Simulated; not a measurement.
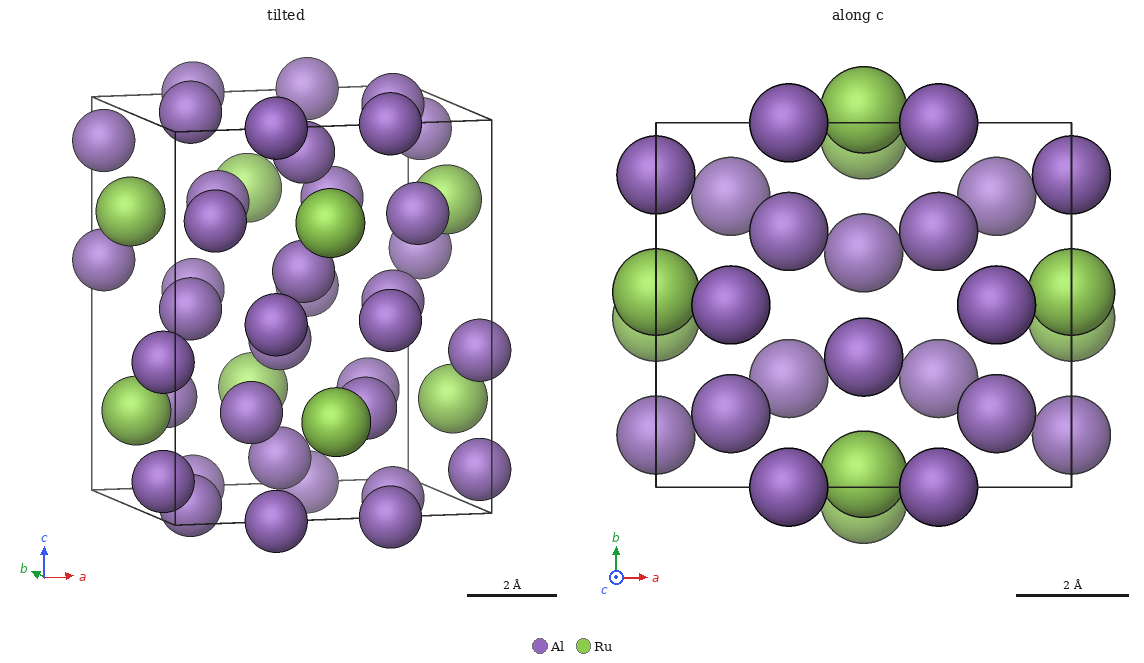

Crystal structure, spheres-only style, seen slightly off an axis and along the c axis. The parallelepiped is the conventional unit cell.

Al6Ru, space group Cmcm (No. 63), a = 7.45 Å, b = 6.54 Å, c = 8.94 Å, α = 90.00°, β = 90.00°, γ = 90.00°.

Computational set-up: DFT PBEsol, scalar-relativistic, plane waves, PAW, wavefunction cutoff 420 eV, k-points about 0.18 Å⁻¹ apart, Gaussian smearing of 0.1 eV, no spin polarisation.

Does it come out as a metal, or with a gap?

No gap: in this calculation bands cross the Fermi level.

State the hydrostatic pressure.

The computed pressure is 0.0 GPa, close to zero.

Source of the structure: a structure listed in the Materials Project. Earlier steps of the study, as a rule a relaxation of our own, may have changed the cell and positions, so they can lie some per cent off the listed ones. It was the input of a calculation with the program.

Run time: the PBEsol single point behind this (14 atoms in its input) needed 33 s of wall time on 4 threads of Intel Xeon 6975P-C (Granite Rapids), with a peak memory of 1.7 GiB. The host was shared, and the program was a development build.
